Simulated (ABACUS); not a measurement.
Geometry relaxation, with input and output: Pb (part 2 of 2)

Pb (Fm-3m, 1 atom in the cell); Kohn-Sham DFT of a periodic cell, rSCAN, SG15 ONCV 1.2 PBE, no spin polarisation (ABACUS 3.10.1); cutoff 993.22 eV, 6×6×6 k-mesh, fermi-dirac of 0.05 eV. The structure derives from an entry of the Crystallography Open Database.

Geometry of the input (Å; fractional positions):
```
0.0000  2.4750  2.4750
2.4750  0.0000  2.4750
2.4750  2.4750  0.0000
Pb 0.0000  0.0000  0.0000
```

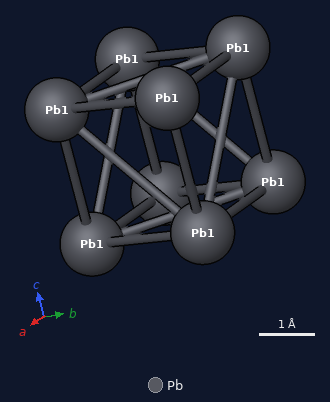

Fig. 1: The geometry at step 1 of the log (ball-and-stick view of the cell of the calculation, seen slightly off an axis; atoms are numbered from 1 in the order of the input).

## What the program printed, continued
```
 SETUP K-POINTS
                                    nspin = 1
                   Input type of k points = Monkhorst-Pack(Gamma)
                                   nkstot = 216
                       right hand lattice = 1
(for reciprocal lattice: )
                             BRAVAIS TYPE = 2
                     BRAVAIS LATTICE NAME = 02. Cubic I (body-centered)
                                    ibrav = 2
                       right hand lattice = 1
(for k-lattice: )
                             BRAVAIS TYPE = 2
                     BRAVAIS LATTICE NAME = 02. Cubic I (body-centered)
                                    ibrav = 2
                       right hand lattice = 1
                        ROTATION MATRICES = 48
                               nkstot_ibz = 16
K-POINTS REDUCTION ACCORDING TO SYMMETRY
     IBZ    DIRECT_X    DIRECT_Y    DIRECT_Z  WEIGHT  ibz2bz
       1  0.00000000  0.00000000  0.00000000  0.0046       0
       2  0.16666667  0.16666667  0.16666667  0.0370       1
       3  0.33333333  0.33333333  0.33333333  0.0370       2
       4  0.50000000  0.50000000  0.50000000  0.0185       3
       5  0.16666667  0.16666667  0.00000000  0.0278       7
       6  0.33333333  0.33333333  0.16666667  0.1111       8
       7  0.50000000  0.50000000  0.33333333  0.1111       9
       8  0.50000000  0.33333333  0.33333333  0.1111      10
       9  0.33333333  0.16666667  0.16666667  0.0556      11
      10  0.33333333  0.33333333  0.00000000  0.0278      14
      11  0.50000000  0.50000000  0.16666667  0.1111      15
      12 -0.33333333  0.33333333  0.33333333  0.0556      16
      13  0.50000000  0.50000000  0.00000000  0.0139      21
      14  0.50000000  0.33333333  0.16666667  0.1111      51
      15  0.50000000  0.33333333 -0.33333333  0.1111      52
      16  0.50000000  0.33333333 -0.16666667  0.0556      58

                               nkstot now = 16
[... K-POINTS DIRECT COORDINATES: 16 rows ...]

           k-point number in this process = 4
       minimum distributed K point number = 4
[... stars of the k points ...]

[... K-POINTS CARTESIAN COORDINATES: 4 rows ...]

[... K-POINTS DIRECT COORDINATES: 4 rows ...]

 SETUP PLANE WAVES FOR WAVE FUNCTIONS
     energy cutoff for wavefunc (unit:Ry) = 73
              fft grid for wave functions = [ 36, 36, 36 ]
                    number of plane waves = 2685
                         number of sticks = 253

 PARALLEL PW FOR WAVE FUNCTIONS
     PROC   COLUMNS(POT)             PW
        1            253           2685
 --------------- sum -------------------
        1            253           2685

 SETUP NONLOCAL PSEUDOPOTENTIALS IN PLANE WAVE BASIS
 Pb non-local projectors:
 projector 1 L=0
 projector 2 L=0
 projector 3 L=1
 projector 4 L=1
 projector 5 L=2
 projector 6 L=2
 projector 7 L=3
 projector 8 L=3
      TOTAL NUMBER OF NONLOCAL PROJECTORS = 32

 Init Non-Local PseudoPotential table :
 Init Non-Local-Pseudopotential done.

                                     npwx = 2151

 -------------------------------------------
 STEP OF RELAXATION : 1
 -------------------------------------------
                                 init_chg = atomic

 PW ALGORITHM --------------- ION=   1  ELEC=   1--------------------------------
 Notice: Threshold on eigenvalues was too large.
 hsover_error=0.14 > DRHO=0.0123891
 Origin diag ethr = 0.01
 New diag ethr = 8.84939e-05

 Density error is 0.0124591372293
                          Error Threshold = 8.84938569976e-05
----------------------------------------------------------
     Energy           Rydberg                 eV
----------------------------------------------------------
 E_KohnSham     -112.2816527519      -1527.6702582826
 E_Harris       -112.5316303688      -1531.0713782461
 E_Fermi        0.8679083481         11.8084988753
----------------------------------------------------------

 PW ALGORITHM --------------- ION=   1  ELEC=   2--------------------------------

 Density error is 0.000141964889726
                          Error Threshold = 8.89938373524e-05
----------------------------------------------------------
     Energy           Rydberg                 eV
----------------------------------------------------------
 E_KohnSham     -112.3088771484      -1528.0406651999
 E_Harris       -112.0119686177      -1524.0010173981
 E_Fermi        0.8875289149         12.0754503822
----------------------------------------------------------

 PW ALGORITHM --------------- ION=   1  ELEC=   3--------------------------------

 Density error is 1.75546084038e-05
                          Error Threshold = 1.01403492661e-06
----------------------------------------------------------
     Energy           Rydberg                 eV
----------------------------------------------------------
 E_KohnSham     -112.3118120428      -1528.0805964876
 E_Harris       -112.2455332904      -1527.1788277981
 E_Fermi        0.8886593032         12.0908301049
----------------------------------------------------------

 PW ALGORITHM --------------- ION=   1  ELEC=   4--------------------------------

 Density error is 4.17209910475e-06
                          Error Threshold = 1.25390060027e-07
----------------------------------------------------------
     Energy           Rydberg                 eV
----------------------------------------------------------
 E_KohnSham     -112.3121778768      -1528.0855739141
 E_Harris       -112.3288494702      -1528.3124025793
 E_Fermi        0.8917951432         12.1334953967
----------------------------------------------------------

 PW ALGORITHM --------------- ION=   1  ELEC=   5--------------------------------

 Density error is 9.08500265026e-07
                          Error Threshold = 2.98007078911e-08
----------------------------------------------------------
     Energy           Rydberg                 eV
----------------------------------------------------------
 E_KohnSham     -112.3123968232      -1528.0885528332
 E_Harris       -112.3265843320      -1528.2815837934
 E_Fermi        0.8914459591         12.1287445033
----------------------------------------------------------

 PW ALGORITHM --------------- ION=   1  ELEC=   6--------------------------------

 Density error is 2.97107496727e-09
                          Error Threshold = 6.48928760733e-09
----------------------------------------------------------
     Energy           Rydberg                 eV
----------------------------------------------------------
 E_KohnSham     -112.3124036893      -1528.0886462507
 E_KS(sigma->0) -112.3119397821      -1528.0823344696
 E_Harris       -112.3149529840      -1528.1233311849
 E_band         -1.5587365411        -21.2076986396
 E_one_elec     -22.5184989708       -306.3798964093
 E_Hartree      19.7477109733        268.6813916934
 E_xc           -13.4735679031       -183.3172958726
 E_Ewald        -96.0671199743       -1307.0602220999
 E_entropy(-TS) -0.0009278144        -0.0126235622
 E_descf        0.0000000000         0.0000000000
 E_exx          0.0000000000         0.0000000000
 E_Fermi        0.8907745233         12.1196091501
----------------------------------------------------------

 charge density convergence is achieved
 final etot is -1528.0886463 eV
 EFERMI = 12.11960915 eV

 STATE ENERGY(eV) AND OCCUPATIONS    NSPIN == 1
[... levels at 4 further k points ...]

------------------------------------------------------------------------------------------
 TOTAL-FORCE (eV/Angstrom)
------------------------------------------------------------------------------------------
                       Pb1         0.0000000000         0.0000000000         0.0000000000
------------------------------------------------------------------------------------------

----------------------------------------------------------------
 TOTAL-STRESS (KBAR)
----------------------------------------------------------------
         5.0330864713         0.0000000000         0.0000000000
         0.0000000000         5.0330864713        -0.0000000000
         0.0000000000         0.0000000000         5.0330864713
----------------------------------------------------------------
 TOTAL-PRESSURE: 5.033086 KBAR

 Largest gradient in force is 0.000000 eV/A.
 Threshold is 0.010000 eV/A.

 Largest gradient in stress is 5.033086 kbar.
 Threshold is 0.500000 kbar.

 Relaxation is not converged yet!
DIRECT COORDINATES
    atom                   x                   y                   z     mag                  vx                  vy                  vz
taud_Pb1            0.0000000000        0.0000000000        0.0000000000  0.0000        0.0000000000        0.0000000000        0.0000000000

                          Volume (Bohr^3) = 207.564627
                             Volume (A^3) = 30.757868

 Lattice vectors: (Cartesian coordinate: in unit of a_0)
            -0.000000           +2.486808           +2.486808
            +2.486808           +0.000000           +2.486808
            +2.486808           +2.486808           -0.000000
 Reciprocal vectors: (Cartesian coordinate: in unit of 2 pi/a_0)
            -0.201061           +0.201061           +0.201061
            +0.201061           -0.201061           +0.201061
            +0.201061           +0.201061           -0.201061

 -------------------------------------------
 STEP OF RELAXATION : 2
 -------------------------------------------

[... set-up of the moved cell ...]

 PW ALGORITHM --------------- ION=   2  ELEC=   1--------------------------------
 Notice: Threshold on eigenvalues was too large.
 hsover_error=0.140000 > DRHO=0.000007
 Origin diag ethr = 0.010000
 New diag ethr = 0.000000

 Density error is 0.000003543966
                          Error Threshold = 0.000000051975
----------------------------------------------------------
     Energy           Rydberg                 eV
----------------------------------------------------------
 E_KohnSham     -112.3123556652      -1528.0879928488
 E_Harris       -112.3359084195      -1528.4084445118
 E_Fermi        0.8746411361         11.9001031556
----------------------------------------------------------

[... 3 further cycles ...]
 PW ALGORITHM --------------- ION=   2  ELEC=   5--------------------------------

 Density error is 0.000000000511
                          Error Threshold = 0.000000000117
----------------------------------------------------------
     Energy           Rydberg                 eV
----------------------------------------------------------
 E_KohnSham     -112.3124449809      -1528.0892080511
 E_KS(sigma->0) -112.3119337737      -1528.0822527206
 E_Harris       -112.3126072884      -1528.0914163590
 E_band         -1.7822973077        -24.2493989151
 E_one_elec     -23.2116235742       -315.8103404400
 E_Hartree      19.9777426284        271.8111329240
 E_xc           -13.4657986413       -183.2115896419
 E_Ewald        -95.6117429795       -1300.8645002322
 E_entropy(-TS) -0.0010224144        -0.0139106610
 E_descf        0.0000000000         0.0000000000
 E_exx          0.0000000000         0.0000000000
 E_Fermi        0.8730581932         11.8785661135
----------------------------------------------------------

 charge density convergence is achieved
 final etot is -1528.08920805110 eV
 EFERMI = 11.87856611349 eV

 STATE ENERGY(eV) AND OCCUPATIONS    NSPIN == 1
[... levels at 4 further k points ...]

------------------------------------------------------------------------------------------
 TOTAL-FORCE (eV/Angstrom)
------------------------------------------------------------------------------------------
                       Pb1         0.0000000000         0.0000000000         0.0000000000
------------------------------------------------------------------------------------------

----------------------------------------------------------------
 TOTAL-STRESS (KBAR)
----------------------------------------------------------------
        -0.9823202189         0.0000000000         0.0000000000
         0.0000000000        -0.9823202189        -0.0000000000
        -0.0000000000        -0.0000000000        -0.9823202189
----------------------------------------------------------------
 TOTAL-PRESSURE: -0.982320 KBAR

 Largest gradient in force is 0.000000 eV/A.
 Threshold is 0.010000 eV/A.

 Largest gradient in stress is 0.982320 kbar.
 Threshold is 0.500000 kbar.

 Relaxation is not converged yet!
DIRECT COORDINATES
    atom                   x                   y                   z     mag                  vx                  vy                  vz
taud_Pb1            0.0000000000        0.0000000000        0.0000000000  0.0000        0.0000000000        0.0000000000        0.0000000000

                          Volume (Bohr^3) = 207.100246
                             Volume (A^3) = 30.689054

 Lattice vectors: (Cartesian coordinate: in unit of a_0)
            -0.000000           +2.484952           +2.484952
            +2.484952           +0.000000           +2.484952
            +2.484952           +2.484952           -0.000000
 Reciprocal vectors: (Cartesian coordinate: in unit of 2 pi/a_0)
            -0.201211           +0.201211           +0.201211
            +0.201211           -0.201211           +0.201211
            +0.201211           +0.201211           -0.201211

 -------------------------------------------
 STEP OF RELAXATION : 3
 -------------------------------------------

[... set-up of the moved cell ...]

 PW ALGORITHM --------------- ION=   3  ELEC=   1--------------------------------
 Notice: Threshold on eigenvalues was too large.
 hsover_error=0.140000 > DRHO=0.000002
 Origin diag ethr = 0.010000
 New diag ethr = 0.000000

 Density error is 0.000001214350
                          Error Threshold = 0.000000010821
----------------------------------------------------------
     Energy           Rydberg                 eV
----------------------------------------------------------
 E_KohnSham     -112.3124435184      -1528.0891881531
 E_Harris       -112.3091684573      -1528.0446286608
 E_Fermi        0.8756248458         11.9134872133
----------------------------------------------------------

[... 2 further cycles ...]
 PW ALGORITHM --------------- ION=   3  ELEC=   4--------------------------------

 Density error is 0.000000000502
                          Error Threshold = 0.000000000117
----------------------------------------------------------
     Energy           Rydberg                 eV
----------------------------------------------------------
 E_KohnSham     -112.3124464370      -1528.0892278624
 E_KS(sigma->0) -112.3119424420      -1528.0823706594
 E_Harris       -112.3126203538      -1528.0915941220
 E_band         -1.7475450560        -23.7765702734
 E_one_elec     -23.1028571407       -314.3304971940
 E_Hartree      19.9415847253        271.3191794135
 E_xc           -13.4670130945       -183.2281131254
 E_Ewald        -95.6831529371       -1301.8360825505
 E_entropy(-TS) -0.0010079899        -0.0137144061
 E_descf        0.0000000000         0.0000000000
 E_exx          0.0000000000         0.0000000000
 E_Fermi        0.8758071966         11.9159682225
----------------------------------------------------------

 charge density convergence is achieved
 final etot is -1528.08922786242 eV
 EFERMI = 11.91596822253 eV

 STATE ENERGY(eV) AND OCCUPATIONS    NSPIN == 1
 1/4 kpoint (Cartesian) = 0.00000 0.00000 0.00000 (2109 pws)
       1      -5.052310       0.009259
       2      -5.052310       0.009259
       3      -5.052310       0.009259
       4      -4.900423       0.009259
       5      -4.900423       0.009259
       6      -0.493493       0.009259
       7      19.180505       0.000000
       8      19.180505       0.000000
       9      19.180505       0.000000
      10      22.386045       0.000000
      11      23.488632       0.000000

 2/4 kpoint (Cartesian) = 0.03354 0.03354 0.03354 (2133 pws)
       1      -5.056520       0.074074
       2      -5.019993       0.074074
       3      -5.019993       0.074074
       4      -4.894020       0.074074
       5      -4.894020       0.074074
       6       0.047689       0.074074
       7      15.134505       0.000000
       8      18.649352       0.000000
       9      18.649352       0.000000
      10      21.716439       0.000000
      11      25.278953       0.000000

 3/4 kpoint (Cartesian) = 0.06707 0.06707 0.06707 (2151 pws)
       1      -5.078770       0.074074
       2      -5.024998       0.074074
       3      -5.024998       0.074074
       4      -4.808549       0.074074
       5      -4.808549       0.074074
       6       1.608547       0.074074
       7      10.241164       0.074074
       8      17.762320       0.000000
       9      17.762320       0.000000
      10      21.439502       0.000000
      11      23.129460       0.000000

 4/4 kpoint (Cartesian) = 0.10061 0.10061 0.10061 (2138 pws)
       1      -5.095294       0.037037
       2      -5.042413       0.037037
       3      -5.042413       0.037037
       4      -4.749317       0.037037
       5      -4.749317       0.037037
       6       3.079010       0.037037
       7       7.608206       0.037037
       8      17.367199       0.000000
       9      17.367199       0.000000
      10      21.827739       0.000000
      11      21.916999       0.000000

------------------------------------------------------------------------------------------
 TOTAL-FORCE (eV/Angstrom)
------------------------------------------------------------------------------------------
                       Pb1         0.0000000000         0.0000000000         0.0000000000
------------------------------------------------------------------------------------------

----------------------------------------------------------------
 TOTAL-STRESS (KBAR)
----------------------------------------------------------------
        -0.0215413340         0.0000000000        -0.0000000000
         0.0000000000        -0.0215413340         0.0000000000
         0.0000000000        -0.0000000000        -0.0215413340
----------------------------------------------------------------
 TOTAL-PRESSURE: -0.021541 KBAR

 Largest gradient in force is 0.000000 eV/A.
 Threshold is 0.010000 eV/A.

 Largest gradient in stress is 0.021541 kbar.
 Threshold is 0.500000 kbar.

 Relaxation is converged!

 --------------------------------------------
 !FINAL_ETOT_IS -1528.0892278624226037 eV
 --------------------------------------------
```

## Trajectory as extended XYZ (Å, eV, eV/Å), 3 frames, from step=0 to step=2
```
1
Lattice="0.0000 2.4750 2.4750 2.4750 0.0000 2.4750 2.4750 2.4750 0.0000" Properties=species:S:1:pos:R:3:forces:R:3 step=0 energy=-1528.08865 pressure_GPa=0.50
Pb    0.0000    0.0000    0.0000    0.0000   0.0000   0.0000
1
Lattice="-0.0000 2.4868 2.4868 2.4868 0.0000 2.4868 2.4868 2.4868 -0.0000" Properties=species:S:1:pos:R:3:forces:R:3 step=1 energy=-1528.08921 pressure_GPa=-0.10
Pb    0.0000    0.0000    0.0000    0.0000   0.0000   0.0000
1
Lattice="-0.0000 2.4850 2.4850 2.4850 0.0000 2.4850 2.4850 2.4850 -0.0000" Properties=species:S:1:pos:R:3:forces:R:3 step=2 energy=-1528.08923 pressure_GPa=-0.00
Pb    0.0000    0.0000    0.0000    0.0000   0.0000   0.0000
```
